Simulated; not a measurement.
Input of the run:

```
crystal:
  lattice:
    - [1.429843553, 0.8255205602, 6.1410909074]
    - [-1.429843553, 0.8255205602, 6.1410909074]
    - [0.0, -1.6510411205, 6.1410909074]
  atoms:
    - { symbol: Co, position: [0.5, 0.5, 0.5] }
    - { symbol: Ag, position: [0.0, 0.0, 0.0] }
    - { symbol: O, position: [0.885187987, 0.885187987, 0.885187987] }
    - { symbol: O, position: [0.114812013, 0.114812013, 0.114812013] }
kpoints:
  mp_grid: { grid: [10, 10, 10] }
  band_path:
    path:
      - [0.0, 0.0, 0.0]
      - [0.5, 0.5, 0.5]
      - [0.8212864841, 0.1787135159, 0.5]
      - [0.5, -0.1787135159, 0.1787135159]
      - [0.5, 0.0, 0.0]
      - [0.339356758, -0.339356758, 0.0]
      - [0.660643242, 0.0, 0.339356758]
      - [0.5, 0.0, 0.5]
      - [-0.213542, 0.197917, 0.494792]
      - [0.088542, 0.403646, 0.403646]
      - [0.1, 0.4, 0.4]
    npoints: 1
hamiltonian:
  xc: r2scan
scf:
  occupations: { method: fixed }
  n_extra_bands: 5
output:
  forces: true
  stress: true
  eigenvalues: true
```

Command:
```bash
dft run input.yaml --threads 2 --pin off --max-ram 2211MiB --backend cpu --events-out ev --progress --plain --runs-dir out
```

Predict the main features of the density of states.

There is a gap; over the k points computed it is 1.08 eV (indirect; the smallest direct gap is 1.31 eV). The upper group of valence states starts about 7.8 eV under the valence-band top, with a gap beneath it; it holds about 28 electrons a cell.

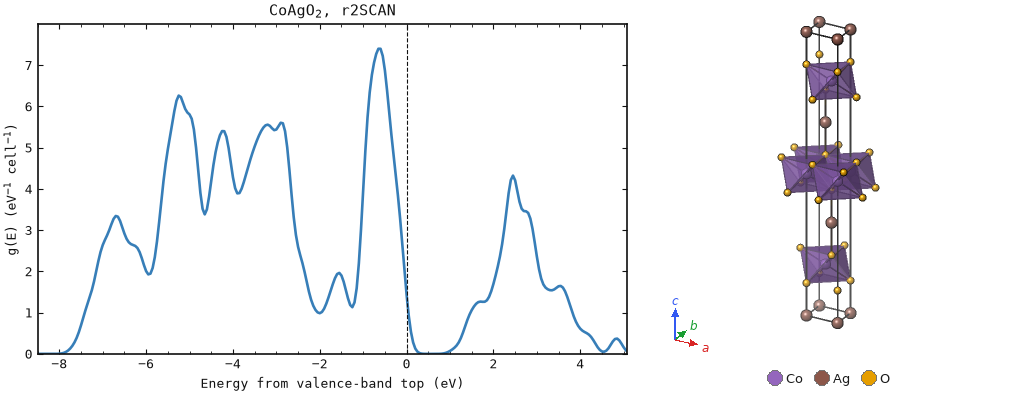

Density of states, beside the structure. Energies are counted from the top of the valence band. The curve is built from the levels of the k mesh with Gaussians 0.3 eV wide, which also blur the band edges.

Run time: the r2SCAN single point behind this (4 atoms in its input) took 11 s (wall time) on 2 threads of Arm Neoverse V2, with a peak memory of 0.61 GiB. The host was shared, so the time is rough. The program was a development build.
